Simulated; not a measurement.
# Ti6O: 5 runs along one coordinate

System: Ti6O (P-31m, 7 atoms in the cell).
Method: DFT PBEsol, scalar-relativistic, plane waves, PAW, no spin polarisation.

The 5 runs differ only in the geometry, by a strain of the cell at fixed fractional positions. Against run 3, the strain is εzz = η. The structure derives from an entry of the Crystallography Open Database.

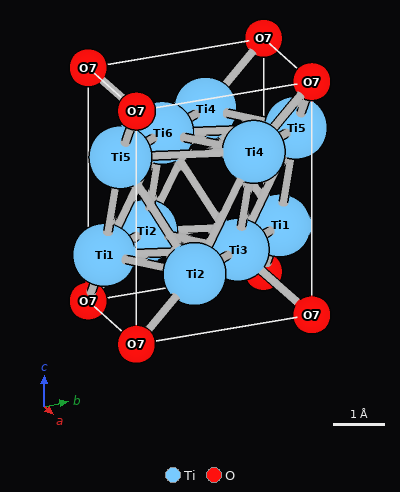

Figure 1. The structure of run 3 (ball-and-stick view of the cell of the calculation, seen slightly off an axis; atoms are numbered from 1 in the order of the input).

### Input of run 3
```yaml
crystal:
  lattice:
    - [4.6482311629, 0.0, 0.0]
    - [-2.3241155815, 4.0254862698, 0.0]
    - [0.0, 0.0, 4.6904540253]
  atoms:
    - { symbol: Ti, position: [0.3313261834, 0.0, 0.2594789601] }
    - { symbol: Ti, position: [1.0, 0.3313261834, 0.2594789601] }
    - { symbol: Ti, position: [0.6686738166, 0.6686738166, 0.2594789601] }
    - { symbol: Ti, position: [1.0, 0.6686738166, 0.7405210399] }
    - { symbol: Ti, position: [0.6686738166, 0.0, 0.7405210399] }
    - { symbol: Ti, position: [0.3313261834, 0.3313261834, 0.7405210399] }
    - { symbol: O, position: [0.0, 0.0, 0.0] }
basis:
  ecutwfc: 420
kpoints:
  mp_grid: { grid: [12, 12, 8] }
hamiltonian:
  xc: pbesol
scf:
  occupations: { method: gaussian, width: 0.15 }
output:
  forces: true
  stress: true
  eigenvalues: true
```

Command:
```bash
dft run input.yaml --threads 2 --pin off --max-ram 5120MiB --backend cpu --events-out ev --progress --plain --runs-dir out
```

Run 2 differs from it as follows:
```diff
-    - [0.0, 0.0, 4.6904540253]
+    - [0.0, 0.0, 4.5028358643]
```

### Results, with one run withheld

```csv
run,strain parameter η (%),"free energy per atom, from the lowest run given (meV)",pressure (GPa)
1,−8.0000,307.17,59.51
2,−4.0000,?,?
3,0.0000,56.33,33.95
4,4.0000,9.72,24.13
5,8.0000,0.00,16.06
```

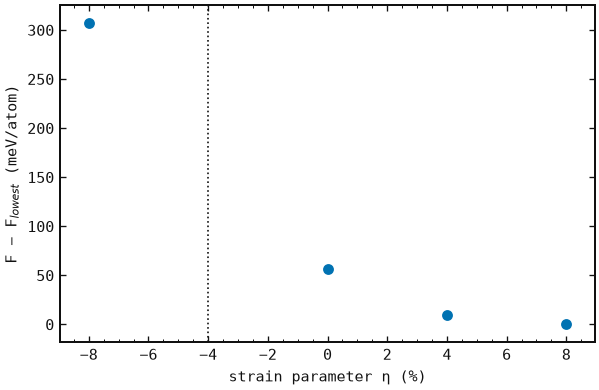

Figure 2. Free energy per atom of the runs given; the dotted line marks run 2.

What should run 2 give?

A quadratic polynomial in the coordinate, fitted to the 4 runs given, misses them by at most 3.41 meV per atom. With x = η − 1.0000, it reads F = 41.286 − 16.119 x + 1.4863 x² (meV per atom). At run 2 it gives 159.04 meV per atom, and the run itself gives 152.30. The fit has its minimum at η = 6.4225 %.

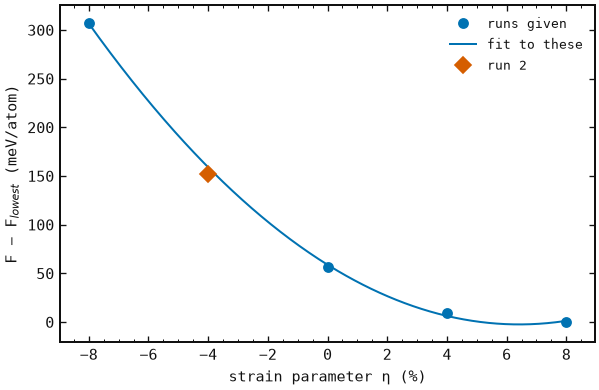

Figure 3. The fit and the withheld run.

### Output, shortened to warnings, some set-up lines, iterations and results (run 2)
```
Basis set: ecut = 420 eV, 1653 PW (Γ), exchange–correlation on 64×64×64 points (8 copies of the dense FFT grid, shifted against one another)
Symmetry: 12 space group operations
k-points: 131 of 1152
Initial density: superposition of atomic densities (neutral atoms: chi_scale 0, normalization atom), corrected by the library's trained network
[...]
SCF iter   1: F=—  HF=-15405.337253 eV  |F-HF|=—  |Δ(HF+E_count)|=         —  Δρ=1.42e-2  dr2=1.54e-1  ethr=1.77e-3  ⟨swp⟩=5.7  Hψ=23613  notcnv=0
SCF iter   2: F=—  HF=-15405.299561 eV  |F-HF|=—  |Δ(HF+E_count)|=   3.77e-2  Δρ=5.62e-3  dr2=2.85e-2  ethr=1.98e-4  ⟨swp⟩=2.0  Hψ=8322  notcnv=0  defer=21
SCF iter   3: F=—  HF=-15405.291922 eV  |F-HF|=—  |Δ(HF+E_count)|=   7.64e-3  Δρ=1.50e-3  dr2=2.49e-3  ethr=3.66e-5  ⟨swp⟩=2.0  Hψ=7830  notcnv=0  defer=21
SCF iter   4: F=—  HF=-15405.291337 eV  |F-HF|=—  |Δ(HF+E_count)|=   5.85e-4  Δρ=4.39e-4  dr2=1.86e-4  ethr=3.19e-6  ⟨swp⟩=2.0  Hψ=7820  notcnv=0  defer=21
SCF iter   5: F=—  HF=-15405.291284 eV  |F-HF|=—  |Δ(HF+E_count)|=   5.29e-5  Δρ=1.17e-4  dr2=1.34e-5  ethr=2.39e-7  ⟨swp⟩=2.0  Hψ=7836  notcnv=0  defer=21
SCF iter   6: F=—  HF=-15405.291296 eV  |F-HF|=—  |Δ(HF+E_count)|=   1.15e-5  Δρ=2.29e-5  dr2=3.80e-7  ethr=1.72e-8  ⟨swp⟩=2.0  Hψ=7981  notcnv=0  defer=38
SCF iter   7: F=-15405.291295 eV  HF=-15405.291295 eV  |F-HF|=1.41e-8  |Δ(HF+E_count)|=   4.97e-8  Δρ=4.99e-6  dr2=2.19e-8  ethr=1.28e-10  ⟨swp⟩=8.8  Hψ=22723  notcnv=0
SCF 1 converged in 7 iterations: F = -15405.291295 eV  dr2 = 2.19e-8
SCF converged after 7 iterations
Free energy (F): -15405.291295 eV
Harris-Foulkes:  -15405.291295 eV  (|F-HF|=1.41e-8)
Internal energy: -15405.237697 eV  (E = F + TS)
E sigma→0 (E₀):  -15405.264496 eV
Entropy (-TS):   -0.053599 eV (-7.657 meV/atom)
Fermi energy:    17.781447 eV
--- Per-component energies (eV) ---
  E_band       = -575.616211
  E_kinetic    = 1863.082352
  E_local      = -4338.943938  (includes V_loc(G=0)·N_el)
  E_nonlocal   = 107.758470
  E_hartree    = 1854.295895
  E_xc         = -669.931355
  E_vxc        = -845.198844  (∫ρ·V_xc dr)
  E_paw        = -6295.388056  (= ΣΔE_a)
  E_vpaw       = -1070.915358  (= ΣTr[D̂ρ^β])
  E_aug_tail   = 0.003268  (compensation charges beyond the density's cutoff)
  E_ewald      = -7926.985926
  E_core_change = 0.871594  (= ΣΔE_core)
  E_smearing   = -0.053599  (= −TS)
  E_closure    = -0.000000  (closes the sum)
  Σ components = -15405.291295   (vs F -15405.291295, Δ=0.00e0)
--- Forces (eV/Å), atoms counted from 1 ---
  atom   1  Ti     1.14426261     0.00000000     0.38579659
  atom   2  Ti    -0.57213130     0.99096049     0.38579659
  atom   3  Ti    -0.57213130    -0.99096049     0.38579659
  atom   4  Ti     0.57213130    -0.99096049    -0.38579659
  atom   5  Ti    -1.14426261    -0.00000000    -0.38579659
  atom   6  Ti     0.57213130     0.99096049    -0.38579659
  atom   7  O     -0.00000000    -0.00000000     0.00000000
  max |Σ_I F_I| component: 1.11e-16 eV/Å
--- Stress (GPa, compression-positive) ---
       48.744389      -0.000000       0.000000
       -0.000000      48.744389      -0.000000
       -0.000000      -0.000000      39.699692
  P = ⅓ Tr σ = 45.7295 GPa (457.295 kbar)
```

Time and hardware: 5 timed runs behind this (PBEsol single point; inputs of 7 atoms) took 46 to 58 s of wall time each (median 54 s), on 2 threads of Intel Xeon at 2.5 GHz (Skylake/Cascade Lake). The hosts were shared, and the program was a development build.
